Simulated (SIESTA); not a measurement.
## Ti: 7 runs along one coordinate

System: Ti (P6₃/mmc, 2 atoms in the cell).
Method: Kohn-Sham DFT of a periodic cell, PBE, PseudoDojo 0.4 standard, converted to PSML, no spin polarisation (SIESTA 5.4.2).

The 7 runs differ only in the geometry, by an even scaling of the cell at fixed fractional positions. The structure derives from an entry of the Crystallography Open Database.

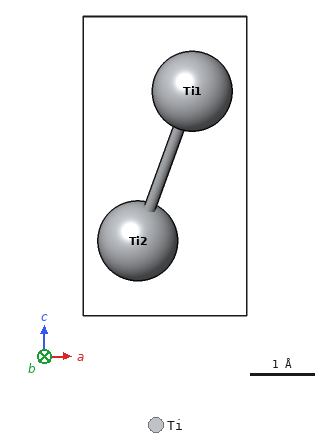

Figure 1. The structure of run 4 (ball-and-stick view of the cell of the calculation, along the b axis; atoms are numbered from 1 in the order of the input).

**Input of run 4**
```
SystemName                      Titanium
SystemLabel                     Ti
NumberOfSpecies                 1
NumberOfAtoms                   2
%block ChemicalSpeciesLabel
  1  22 Ti
%endblock ChemicalSpeciesLabel

LatticeConstant                 1.0 Ang
%block LatticeVectors
     2.9500000000     0.0000000000     0.0000000000
    -1.4750000000     2.5547749412     0.0000000000
     0.0000000000     0.0000000000     4.6800000000
%endblock LatticeVectors
AtomicCoordinatesFormat         Fractional
%block AtomicCoordinatesAndAtomicSpecies
     0.6666666667     0.3333333333     0.7500000000  1  Ti
     0.3333333333     0.6666666667     0.2500000000  1  Ti
%endblock AtomicCoordinatesAndAtomicSpecies

%block kgrid.MonkhorstPack
   10   0   0  0.0
    0  10   0  0.0
    0   0   6  0.0
%endblock kgrid.MonkhorstPack
XC.Functional                   GGA
XC.Authors                      PBE
PAO.BasisSize                   TZDP
PAO.EnergyShift                 0.002 Ry
Mesh.Cutoff                     800 Ry
OccupationFunction              FD
ElectronicTemperature           0.05 eV
MaxSCFIterations                120
SCF.MustConverge                false
SCF.Mixer.Method                Pulay
SCF.Mixer.Weight                0.25
SCF.Mixer.History               8
SCF.DM.Tolerance                5.0e-05
SCF.H.Tolerance                 1.0e-03 eV
WriteForces                     true
Charge.Mulliken                 end
%block PAO.PolarizationScheme
  Ti non-perturbative
%endblock PAO.PolarizationScheme
```

Command:
```bash
siesta Ti.fdf > Ti.out 2>&1
```

Run 5 differs from it as follows:
```diff
-     2.9500000000     0.0000000000     0.0000000000
-    -1.4750000000     2.5547749412     0.0000000000
-     0.0000000000     0.0000000000     4.6800000000
+     2.9695369932     0.0000000000     0.0000000000
+    -1.4847684966     2.5716944736     0.0000000000
+     0.0000000000     0.0000000000     4.7109942807
```

**Results, with one run withheld**

```csv
run,volume per atom (Å³),"free energy per atom, from the lowest run given (meV)",pressure (GPa)
1,16.577,14.92,6.07
2,16.930,4.60,3.36
3,17.283,0.00,0.83
4,17.636,0.84,−1.53
5,17.988,?,?
6,18.341,16.41,−5.40
7,18.694,30.27,−7.17
```

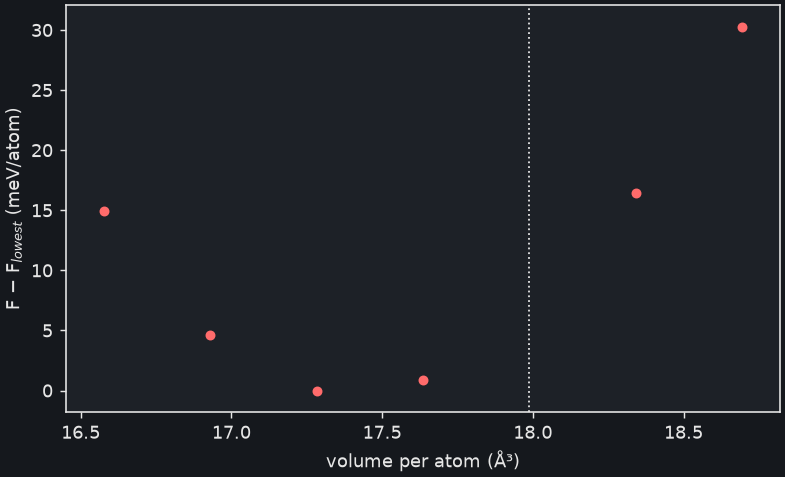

Figure 2. Free energy per atom of the runs given; the dotted line marks run 5.

What should run 5 give?

A cubic polynomial in V^(−2/3) (the Birch–Murnaghan form), fitted to the 6 runs given, misses them by at most 0.05 meV per atom. With x = V^(−2/3) − 0.14807 Å⁻², it reads F = 0.19236 − 1065.6 x + 6.3321e+05 x² − 1.4564e+05 x³ (meV per atom). At run 5 it gives 6.43 meV per atom, and the run itself gives 6.53. The slope of the fit gives a pressure −dF/dV of −3.56 GPa there, and the run prints −3.57 GPa. The fit has its minimum at 17.402 Å³ per atom, where V d²F/dV² gives 115 GPa. Cell shape and fractional positions are held, so this is the stiffness under even scaling; the relaxed bulk modulus wasn't computed.

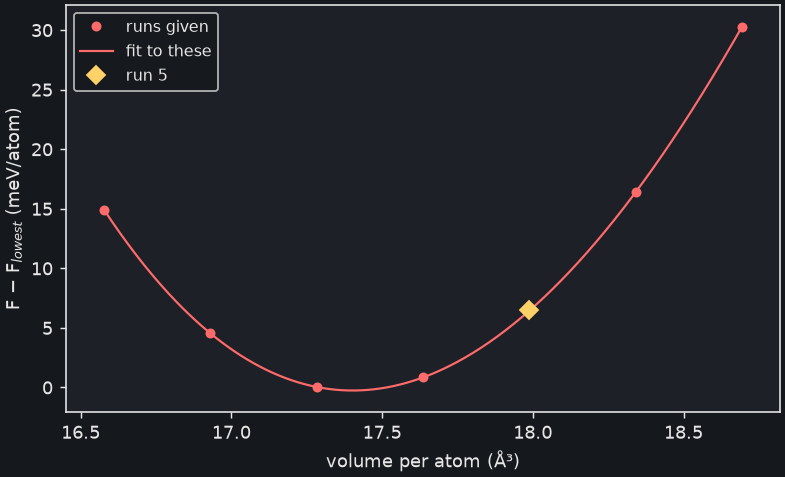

Figure 3. The fit and the withheld run.

**Some lines of the output (run 5)**
```
[...]
outcell: Cell volume (Ang**3)        :     35.9766
stepf: Fermi-Dirac step function
siesta: Etot    =     -3229.081121
siesta: FreeEng =     -3229.095273
        iscf     Eharris(eV)        E_KS(eV)     FreeEng(eV)     dDmax    Ef(eV) dHmax(eV)
siesta: E_KS(eV) =            -3230.0016
siesta: E_KS - E_eggbox =     -3230.0016
siesta: Etot    =     -3230.001565
siesta: FreeEng =     -3230.021209
siesta:         Fermi =      -7.237675
siesta: Cell volume =         35.976647 Ang**3
    Orbital volume contribution        =           4.713928 eV
```

Notes: Points of doubt noted for this run: mulliken charges of long orbitals. With a small basis of atomic orbitals these values can differ much from converged plane-wave results.

Cost: 7 timed runs behind this (PBE single point; inputs of 2 atoms) took 2.1 to 2.6 min of wall time each (median 2.4 min), on one thread of Arm Neoverse V2. Launch command of the longest: `siesta < Ti.fdf > Ti.out 2>&1`. The hosts were shared with other jobs, which can slow a run.
